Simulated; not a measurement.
# Single-point calculation, with input and output: Ta₁₅SnO₄₀ (part 1 of 2)

- system: Ta₁₅SnO₄₀ (defect cell, 56 atoms in the cell)
- method: DFT PBE, scalar-relativistic, plane waves, PAW, spin-polarised

The structure derives from a Materials Project entry.

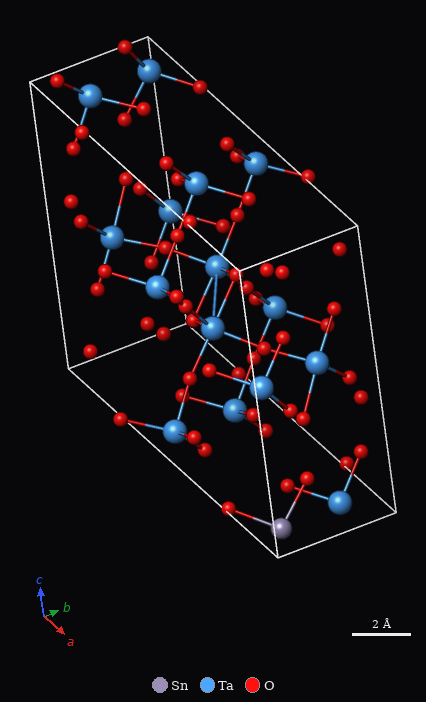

*The input geometry (ball-and-stick view of the cell of the calculation, seen slightly off an axis). An atom can appear more than once, as a periodic image.*

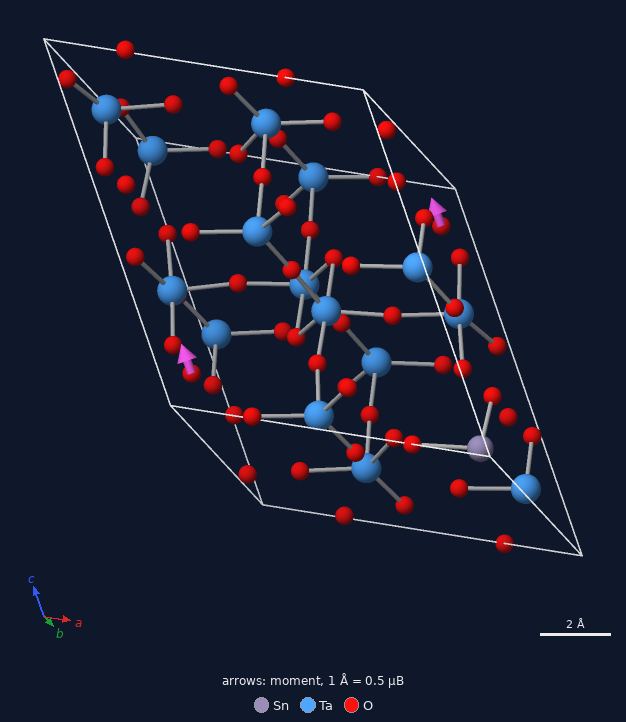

*Magnetic moments of the sites as pink arrows (ball-and-stick view of the cell of the calculation, seen at an oblique angle); small moments hardly show. The run is collinear, so the axis drawn is arbitrary.*

Site moments: O41 (0.45 μB); O40 (0.44 μB). They are counted near the atoms and needn't add up to the moment of the cell. Atoms are counted from 1 in the order of the input.

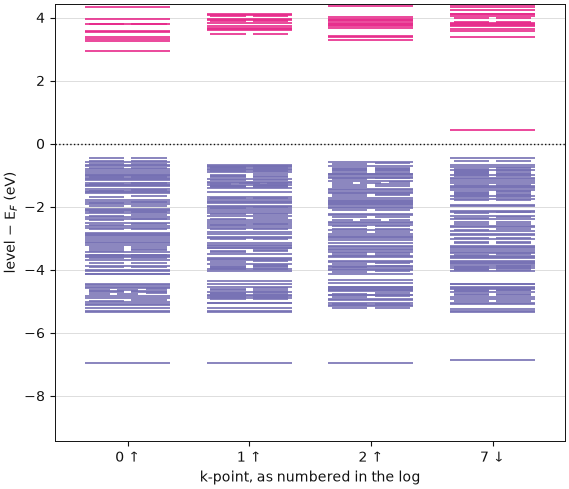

*Kohn–Sham levels near the Fermi level (dotted) at the few k-points that the log prints; levels within 0.02 eV of each other stand side by side.*

Among these points the highest filled and lowest empty levels are 0.89 eV apart, which is the gap on the mesh.

The input and output of the run follow.

Input
```yaml
crystal:
  lattice:
    - [-8.837244, -6.653524, 0.0]
    - [8.837244, -6.653524, 0.0]
    - [0.485456, 6.653524, 8.919466]
  atoms:
    - { symbol: Sn, position: [0.9525606787, 0.1292563031, 0.050274923] }
    - { symbol: Ta, position: [0.4638539894, 0.1189702834, 0.5714133728] }
    - { symbol: Ta, position: [0.4588508985, 0.1100219384, 0.0662171481] }
    - { symbol: Ta, position: [0.9534600034, 0.1218987396, 0.5427251995] }
    - { symbol: Ta, position: [0.9644917959, 0.6114605134, 0.0721927747] }
    - { symbol: Ta, position: [0.4626626083, 0.6221210577, 0.5624560882] }
    - { symbol: Ta, position: [0.4589906554, 0.6153237806, 0.0598293585] }
    - { symbol: Ta, position: [0.9437983209, 0.6100142313, 0.5464720969] }
    - { symbol: Ta, position: [0.0587325047, 0.4078167887, 0.4316089719] }
    - { symbol: Ta, position: [0.5634520232, 0.39726749, 0.9545224504] }
    - { symbol: Ta, position: [0.5487519153, 0.3934356186, 0.4405429543] }
    - { symbol: Ta, position: [0.0502657536, 0.3975948699, 0.9214462178] }
    - { symbol: Ta, position: [0.0603805147, 0.9026401458, 0.4466213168] }
    - { symbol: Ta, position: [0.5620660348, 0.899738265, 0.9438569753] }
    - { symbol: Ta, position: [0.5589367101, 0.9012443761, 0.4393031139] }
    - { symbol: Ta, position: [0.063902847, 0.8787151175, 0.9414242727], spin: -0.01 }
    - { symbol: O, position: [0.02256008, 0.2877096222, 0.2457695626] }
    - { symbol: O, position: [0.5170571205, 0.2558773011, 0.7640818565] }
    - { symbol: O, position: [0.4879866238, 0.2442050457, 0.2484353956] }
    - { symbol: O, position: [0.0027058848, 0.2757586344, 0.7251861687] }
    - { symbol: O, position: [0.0184044398, 0.7566564379, 0.2629888403] }
    - { symbol: O, position: [0.5169333047, 0.7608063777, 0.7559907852] }
    - { symbol: O, position: [0.5044943932, 0.7567130159, 0.2492713815] }
    - { symbol: O, position: [-0.0144212208, 0.7441828793, 0.7414506859], spin: 0.02 }
    - { symbol: O, position: [1.0041809707, 0.2554474151, 0.4750690432] }
    - { symbol: O, position: [0.5097766658, 0.2562945522, 1.0119248386] }
    - { symbol: O, position: [0.5070440703, 0.2600620369, 0.5106290334] }
    - { symbol: O, position: [0.9848141627, 0.2451364853, 0.9548492922] }
    - { symbol: O, position: [1.0036797337, 0.7675987114, 0.5095728635] }
    - { symbol: O, position: [0.5159929684, 0.7570057871, 1.0044631456] }
    - { symbol: O, position: [0.5147133414, 0.7602576624, 0.5022178597] }
    - { symbol: O, position: [1.0312054326, 0.7584324327, 1.0221472188] }
    - { symbol: O, position: [0.919571234, 0.4739051118, 0.3565226004] }
    - { symbol: O, position: [0.4258009461, 0.4579031683, 0.8698452312] }
    - { symbol: O, position: [0.4077206826, 0.4536863661, 0.3657775591] }
    - { symbol: O, position: [0.9155995495, 0.4696524718, 0.8652729466] }
    - { symbol: O, position: [0.9216657013, 0.9598540308, 0.3562829785] }
    - { symbol: O, position: [0.4232627361, 0.9619557119, 0.8688750688] }
    - { symbol: O, position: [0.4193402512, 0.9630983291, 0.3689208958] }
    - { symbol: O, position: [0.9210750592, 0.947838342, 0.8742204773], spin: 0.44 }
    - { symbol: O, position: [0.0964624174, 0.0529590412, 0.1153347929], spin: 0.45 }
    - { symbol: O, position: [0.6034290194, 0.0550744966, 0.6398897202] }
    - { symbol: O, position: [0.5979497448, 0.0531044274, 0.1459385173] }
    - { symbol: O, position: [0.0929741639, 0.0661199961, 0.6333646442] }
    - { symbol: O, position: [0.0963905955, 0.5420391869, 0.1342551501] }
    - { symbol: O, position: [0.6025161446, 0.5594752027, 0.6365240403] }
    - { symbol: O, position: [0.59702121, 0.5543126419, 0.1445010003] }
    - { symbol: O, position: [0.0809799114, 0.54982131, 0.6280423001] }
    - { symbol: O, position: [0.7526196692, 0.0224457495, 0.004646847] }
    - { symbol: O, position: [0.2635548731, 0.0094313847, 0.5118460724] }
    - { symbol: O, position: [0.2626716645, -0.0235238899, 0.0003941907] }
    - { symbol: O, position: [0.7556246535, 0.0131512156, 0.4900144067] }
    - { symbol: O, position: [0.7651901872, 0.5034286335, 0.0168870543] }
    - { symbol: O, position: [0.2628908278, 0.5245488134, 0.5119086923] }
    - { symbol: O, position: [0.2563406584, 0.508619993, -0.0055007232] }
    - { symbol: O, position: [0.7436787977, 0.4956791755, 0.4825395766] }
magnetization:
  spin_polarized: true
basis:
  ecutwfc: 420
  fft_grid_basis: typed
kpoints:
  mp_grid: { grid: [2, 2, 2] }
hamiltonian:
  xc: pbe
  pseudopotentials: { kind: paw }
scf:
  occupations: { method: gaussian, width: 0.05 }
  n_extra_bands: 20
output:
  forces: true
  stress: false
  eigenvalues: true
  bader: false
  write_density: false
  volumetric_format: npy
  populations: true
  band_densities:
    - { e_range: [-1.04, -0.43] }
    - { e_range: [0.43, 1.04] }
    - { e_range: [0.41, 0.48] }
  dos:
    e_range: [-30, 8]
    de: 0.02
    method: { smearing: { sigma: 0.03, scheme: gaussian } }
    projected: { site_lists: { O: [O], Sn: [Sn], Ta: [Ta] } }
checkpoint:
  read: start.run
  write: ck
  compress: false
  write_wavefunctions: false
  write_every: 100000
```

Run as:
```bash
dft run input.yaml --threads 8 --pin off --max-ram 16384MiB --backend cpu --events-out ev --progress --plain --runs-dir out
```

The program's output
```
Warning: the band count 245 (scf.n_extra_bands) hosts the net moment |M| = 0.9000 μB (N_el = 449) but caps the reachable moment at 2·n_bands − N_el = 41.0000 μB, below the 281 bands that the automatic rule leaves for it — a moment growing past the seed, or the majority channel's smearing tail, pins there with fewer empty majority states than that count leaves; raise or omit scf.n_extra_bands unless the cap is intended
Warning: checkpoint.read: spin seed differs: saved 7f7d144d9099…, current 718445f5725b…; the loaded state replaces the seed-built initial guess (but the starting_ns of a DFT+U solve that opens without the state's occupation matrices), so the run may converge into the producing seed's basin, or, where the symmetry group that follows from this deck's starting moments and starting_ns does not hold the saved magnetisation, lose that magnetisation at its first build. Where atoms have moved since the state was saved, this difference can also decide whether moments are moved with them. A self-consistent run of this deck without the state starts from its starting moments and, under a DFT+U term, its starting_ns
scf.n_extra_bands = 20 over 225 filled bands (N_el = 449.0): the run solves 245 bands
Engine: dft, aarch64-unknown-linux-gnu
Pseudopotentials: kind: paw
Pseudopotential: Sn, paw, valence charge 14, recommended cutoff 420 eV (normal), Sn.paw
Pseudopotential: Ta, paw, valence charge 13, recommended cutoff 420 eV (normal), Ta.paw
Pseudopotential: O, paw, valence charge 6, recommended cutoff 420 eV (normal), O.paw
Functional definition: PBE
  parameter kappa = 0.804
  parameter beta = 0.06672455060314922
  exchange = pbe_x(kappa = kappa, mu = beta*pi^2/3)
  correlation = pbe_c(beta = beta)
Crystal: 56 atoms, lattice volume = 1048.908 Å³
Basis set: ecut = 420 eV, 20569 PW (Γ), exchange–correlation on 150×150×150 points (8 copies of the dense FFT grid, shifted against one another)
Bands: 245, of which v1, the nominal top of the filled ones, is band 225 counted from 1 (224 counted from 0)
Symmetry: 1 space group operations
Space group: P1 (ITA 1), of the structure as read, at distance tolerance 1.0e-4 Å
Magnetic group: BNS 1.1 (UNI 1), of the structure as read, at distance tolerance 1.0e-4 Å
k-points: 8
Non-local potential: Sn, projectors of the file, l = 0: 2, l = 1: 2, l = 2: 2, l = 3: 2
Non-local potential: Ta, projectors of the file, l = 0: 3, l = 1: 2, l = 2: 2, l = 3: 1
Non-local potential: O, projectors of the file, l = 0: 2, l = 1: 2, l = 2: 1
PAW form: soft (Blöchl's): semilocal exchange-correlation on the pseudo side does not see the compensation charge
PAW one-centre angular grid: Sn, 590 points (default); XC on 64 Gauss nodes
PAW one-centre angular grid: Ta, 590 points (default); XC on 64 Gauss nodes
PAW one-centre angular grid: O, 110 points (default); XC on 64 Gauss nodes
Initial density: read from a saved state, or passed on in memory by an earlier SCF of this step, an earlier step, the calling program or the single point that the run made first
Stability of the state it starts from, as read at its close in the collinear treatment: not read negative (Ritz values of 1 − χ₀K, real part plus size of imaginary part, from 1.0 to 1.0, by its mixing steps under no symmetry); its run was given moments
Starting moments: Σ|m| = 0.92 μB on 4 of 56 sites; this step starts from the density that it was given
Initial wavefunctions: pseudopotential atomic-orbital guess
Functional: x = pbe(κ = 0.804, μ = 0.2195149727645171), c = pbe(β = 0.06672455060314922)
iter 1 solved again at ethr=6.60e-8 eV; its pass at ethr=3.10e-3 eV (dr2=2.96e-4 eV) is discarded
SCF iter   1: F=—  HF=-177754.115642 eV  |F-HF|=—  |Δ(HF+E_count)|=         —  Δρ=1.45e-6 (↑1.38e-6 ↓1.45e-6)  dr2=8.59e-8  dr2_m=2.28e-10  M=1.000 μB ∫|m|=1.156 μB  β_m=0.30  ethr=6.60e-8  ⟨swp⟩=4.8  Hψ=28685  notcnv=0
preconditioner: auto → Resta (q_TF=auto, 2.369 Å⁻¹)  ε∞=4.8  [insulator: Δε(μ)=0.885 eV  Ē_g=10.687 eV  σ=0.050 eV  W_gap=1.00  n_scr=232 (ndim 8)  ℏωp=20.8 eV  f_vac=0.302  D(μ)=0.00/eV (n_scr^D=0)  ε∞_Penn≈4.8]
spin=Collinear: Resta preconditioning applied to the charge; magnetization (m = ρ↑ − ρ↓) channel mixes plain (no charge-response kernel on spin).
SCF iter   2: F=—  HF=-177754.116389 eV  |F-HF|=—  |Δ(HF+E_count)|=   7.47e-4  Δρ=6.99e-7 (↑6.67e-7 ↓6.99e-7)  dr2=3.06e-8  dr2_m=8.80e-11  M=1.000 μB ∫|m|=1.156 μB  β_m=0.41  ethr=1.91e-11  ⟨swp⟩=9.8  Hψ=16604  notcnv=0
SCF iter   3: F=-177754.116389 eV  HF=-177754.116389 eV  |F-HF|=1.29e-8  |Δ(HF+E_count)|=   1.67e-8  Δρ=4.28e-7 (↑4.19e-7 ↓4.28e-7)  dr2=1.44e-8  dr2_m=2.08e-11  M=1.000 μB ∫|m|=1.156 μB  ethr=6.82e-12  ⟨swp⟩=2.0  Hψ=8363  notcnv=0
SCF 1 converged in 3 iterations: F = -177754.116389 eV  dr2 = 1.44e-8
  greatest PAW one-centre occupation: 1.000 electrons in one spin orbital (limit 2), on the Ta atom at site 15 (counted from 0), in its partial waves of l = 0
NSCF: frozen V_eff on 8 k-points
SCF converged after 3 iterations
Magnetization: 1.0000 μB (225.0000 up, 224.0000 down)
Absolute magnetization: 1.1569 μB (∫|ρ↑−ρ↓|, with the PAW one-centre terms)
Spin contamination: 0.0065 ħ² per cell (⟨S²⟩ above its minimum at these occupations)
Per-site moments (μB) at R_I (Å): [(-9.164119656649476e-5, 0.8068089346554507), (4.539717387853366e-6, 0.7706287915088832), (-0.00010621878217115915, 0.7576963420017816), (-7.09156573868856e-6, 0.7699871724395352), (-0.00011787815372279461, 0.7567316443471719), (-2.182813930202306e-5, 0.7730312093635713), (-1.668044567212953e-5, 0.7743642533099164), (-1.019766081845266e-5, 0.7646398654624783), (-0.00014467931412319787, 0.7693376707575474), (-4.032964117966769e-6, 0.7718546426788383), (-3.027695201693325e-5, 0.7697917223843179), (-0.00025719265267673286, 0.7663265815454133), (-2.0213594101298885e-5, 0.7718011415175171), (-0.0002590702544951882, 0.7651594837899791), (4.009730566671566e-6, 0.7656690398616085), (-0.009769898338053962, 0.7690931240539218), (0.0008487384223931662, 0.7693376707575474), (2.0699329129130182e-5, 0.787845529769745), (0.0003431752614049541, 0.7925194022337483), (2.074121765032383e-5, 0.789302765607185), (-1.3094083492791308e-5, 0.7934808840552948), (0.00042371536059413617, 0.7886337625965034), (1.2069052699105494e-5, 0.789777615390616), (0.016313266952040946, 0.7762658663357378), (1.087365856471044e-5, 0.7866502500437345), (2.1299599511692823e-5, 0.78564767953228), (0.0003767601084247953, 0.7881876618251854), (-0.0016909369713011288, 0.7663265815454133), (-5.5218999710315844e-5, 0.785366026893408), (-2.69463809492769e-5, 0.7850077189925572), (0.00037735439128975715, 0.7826710638487518), (0.001740906258229692, 0.7690931240539218), (0.0027818073204243024, 0.7835146246899531), (1.61792698646618e-5, 0.7718546426788383), (0.0005223700375210575, 0.7697917223843179), (0.00023509001711093536, 0.770771100829125), (0.0001356327044321196, 0.7718011415175171), (0.00037865185803510567, 0.7689829161598182), (0.0001129139861628071, 0.7656690398616085), (0.43696239140279, 0.7986314004320595), (0.4518862835884777, 0.8251898342328702), (8.585020664648532e-5, 0.7706287915088832), (0.00041399176164388875, 0.7576963420017816), (5.363243834734773e-5, 0.7699871724395352), (0.000338453792943489, 0.7567316443471719), (0.0004301078415393283, 0.7730312093635713), (4.250004034020947e-6, 0.7743642533099164), (0.0024937620645273414, 0.7646398654624783), (-0.001757328765254931, 0.7651594837899791), (0.0001967427430486894, 0.7883916322750472), (0.0019427607905048543, 0.774082003090171), (0.0001474162666110278, 0.7885593756160575), (3.425504472514071e-6, 0.7871609945101448), (0.00013106086357174694, 0.7841488296465357), (-4.6427157791715025e-5, 0.7871990027292476), (-6.763669161161767e-5, 0.7861562941292783)]
Free energy (F): -177754.116389 eV
Harris-Foulkes:  -177754.116389 eV  (|F-HF|=1.29e-8)
Internal energy: -177754.116389 eV  (E = F + TS)
E sigma→0 (E₀):  -177754.116389 eV
Fermi energy:    3.372333 eV
--- Per-component energies (eV) ---
  E_band       = -5784.037384
  E_kinetic    = 12601.814445
  E_local      = -44487.004416  (includes V_loc(G=0)·N_el)
  E_nonlocal   = 2120.128080
  E_hartree    = 17176.355329
  E_xc         = -6569.856328
  E_vxc        = -6865.064920  (∫ρ·V_xc dr)
  E_paw        = -136429.037197  (= ΣΔE_a)
  E_vpaw       = -3506.724502  (= ΣTr[D̂ρ^β])
  E_aug_tail   = 0.100252  (compensation charges beyond the density's cutoff)
  E_ewald      = -22166.616554
  E_smearing   = -0.000000  (= −TS)
  E_closure    = -0.000000  (closes the sum)
  Σ components = -177754.116389   (vs F -177754.116389, Δ=0.00e0)
--- Forces (eV/Å), atoms counted from 1 ---
  atom   1  Sn     0.01506872    -0.01298825    -0.01740965
  atom   2  Ta    -0.02915897    -0.00652395    -0.00871863
  atom   3  Ta     0.00255744    -0.01148614    -0.00830543
  atom   4  Ta    -0.02742702     0.00500375     0.00493278
  atom   5  Ta     0.04803732     0.01901562    -0.00063942
  atom   6  Ta    -0.00449477     0.01915497     0.00647574
  atom   7  Ta    -0.01090629    -0.00496713    -0.00155340
  atom   8  Ta     0.01987078     0.00604437    -0.00099026
  atom   9  Ta    -0.01405240     0.01690050    -0.01135207
  atom  10  Ta    -0.00310737    -0.00028749     0.01127203
  atom  11  Ta     0.01180589     0.00305640     0.00319549
  atom  12  Ta    -0.04017000     0.02022717    -0.00876738
  atom  13  Ta     0.04094098    -0.01141968     0.00209342
  atom  14  Ta    -0.00526950    -0.00310894     0.00726707
  atom  15  Ta     0.00974818    -0.00130994     0.02149008
  atom  16  Ta    -0.00480382    -0.01213939    -0.01141842
  atom  17  O     -0.00440682    -0.00255330    -0.00425129
  atom  18  O      0.00304788     0.00111589     0.00215974
  atom  19  O      0.00611954    -0.00049943     0.00156322
  atom  20  O     -0.00747108    -0.00167766    -0.01121543
  atom  21  O      0.00933500    -0.00007739     0.01756150
  atom  22  O     -0.01220150    -0.00546851    -0.02766343
  atom  23  O     -0.00339988     0.00108041    -0.01062919
  atom  24  O      0.01754527    -0.00067723     0.02879091
  atom  25  O     -0.00342341     0.00879701    -0.00477905
  atom  26  O      0.00051186    -0.00276072    -0.00490652
  atom  27  O      0.00186553     0.00496061    -0.00227018
  atom  28  O     -0.00288066     0.00358237     0.01492511
  atom  29  O      0.00933903    -0.01575748    -0.00456986
  atom  30  O     -0.00274508     0.00176085     0.00648423
  atom  31  O     -0.00681471    -0.00127450    -0.00059271
  atom  32  O      0.00210938    -0.02096492    -0.00579230
  atom  33  O     -0.00062299    -0.00348903    -0.00694557
  atom  34  O      0.00411545     0.00128142    -0.00592926
  atom  35  O     -0.00169947    -0.00278817    -0.00059689
  atom  36  O     -0.00166067    -0.00731618     0.00458281
  atom  37  O     -0.01212853     0.00027943    -0.01206331
  atom  38  O      0.00783213     0.00488036     0.00206470
  atom  39  O      0.01129588     0.00112991    -0.02035513
  atom  40  O     -0.01564292     0.00423751     0.00259624
  atom  41  O     -0.01738673    -0.00204624     0.01168052
  atom  42  O      0.01092619     0.00149653     0.01763187
  atom  43  O     -0.00375738     0.00496626     0.00081836
  atom  44  O      0.00631181    -0.00133036     0.01805605
  atom  45  O     -0.02560758    -0.00282677    -0.00662547
  atom  46  O      0.01431753    -0.00245027     0.00324759
  atom  47  O      0.00598350    -0.00013317     0.00213487
  atom  48  O     -0.01280955    -0.00274340     0.00583955
  atom  49  O      0.01097728    -0.00202878    -0.00311735
  atom  50  O     -0.00213559     0.00764894    -0.00389478
  atom  51  O      0.01259258     0.01626673     0.00130346
  atom  52  O     -0.00251028    -0.00964967    -0.00023343
  atom  53  O     -0.00019390     0.01045491    -0.00227811
  atom  54  O     -0.01187637    -0.02375906     0.00772548
  atom  55  O      0.00628214     0.00178466    -0.00159583
  atom  56  O      0.00222830     0.01137697     0.00359534
  max |Σ_I F_I| component: 2.84e-5 eV/Å
--- Band table (eV; the first three rows and the last of 16) ---
```

The run behind this (56 atoms in its input, 3 SCF iterations) took 4.1 min on 8 threads of Arm Neoverse V2, with a peak memory of 11 GiB. The machine was shared with other jobs. The program was a development build.
